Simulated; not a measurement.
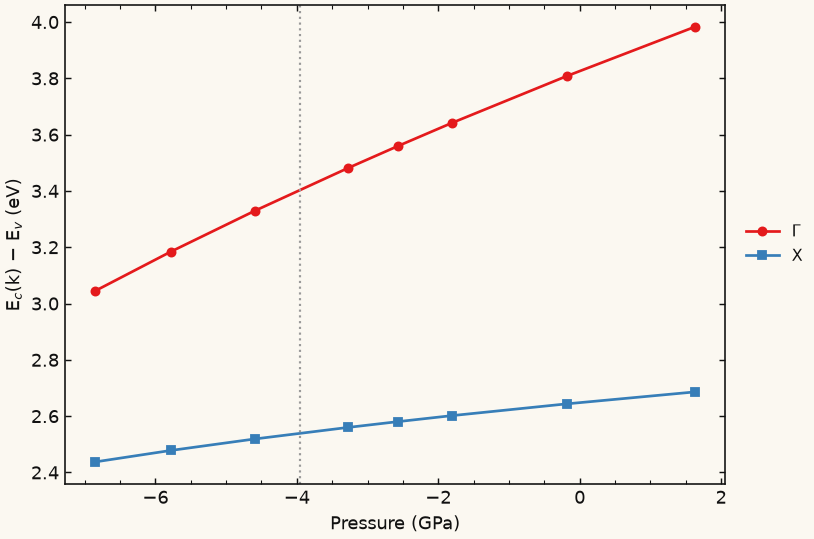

Lowest conduction level at Γ, counted from the valence-band top at Γ, and the lowest one over the whole k mesh, at X. One run is left out (dotted line).

System: rocksalt MgS, space group Fm-3m, 2 atoms in the primitive cell. The cell is scaled uniformly. Computed with an electronic-structure code: LDA, built-in PAW set, no spin polarisation, no spin-orbit coupling, 8×8×8 k mesh, 420 eV cutoff, Fermi-Dirac smearing of 0.01 eV.

| pressure | Γ (eV) | X (eV) | volume (Å³/atom) |
| --- | --- | --- | --- |
| −6.9 GPa | 3.04 | 2.44 | 18.67 |
| −5.8 GPa | 3.18 | 2.48 | 18.31 |
| −4.6 GPa | 3.33 | 2.52 | 17.96 |
| −3.3 GPa | 3.48 | 2.56 | 17.61 |
| −2.6 GPa | 3.56 | 2.58 | 17.43 |
| −1.8 GPa | 3.64 | 2.60 | 17.26 |
| −0.2 GPa | 3.81 | 2.64 | 16.91 |
| 1.6 GPa | 3.98 | 2.69 | 16.55 |

> Fill in the row for −4.0 GPa.

Fits through the other points give 3.40 eV at Γ (a parabola) and 2.53 eV at X (a straight line). The run itself gives 3.40 and 2.54 eV, within 0.01 eV of the estimates.

> What are the pressure coefficients?

Straight lines through the points have slopes of +110 at Γ and +29 at X (meV per GPa). The points bend away from straight lines by up to 0.03 eV, so these are means over the range.

The PAW data sets were made with another functional. LDA, GGA and most meta-GGA functionals understate gaps.

Cost: 9 timed runs behind this (inputs of 2 atoms) took 1.5 to 11 s of wall time each (median 1.7 s), on one thread of Arm Neoverse V1 or Arm Neoverse V2. Launch command: `dft run input.yaml --threads 1 --pin off --max-ram 3072MiB --backend cpu --events-out ev --progress --plain --runs-dir out`. The hosts were shared with other jobs. The program was a development build.
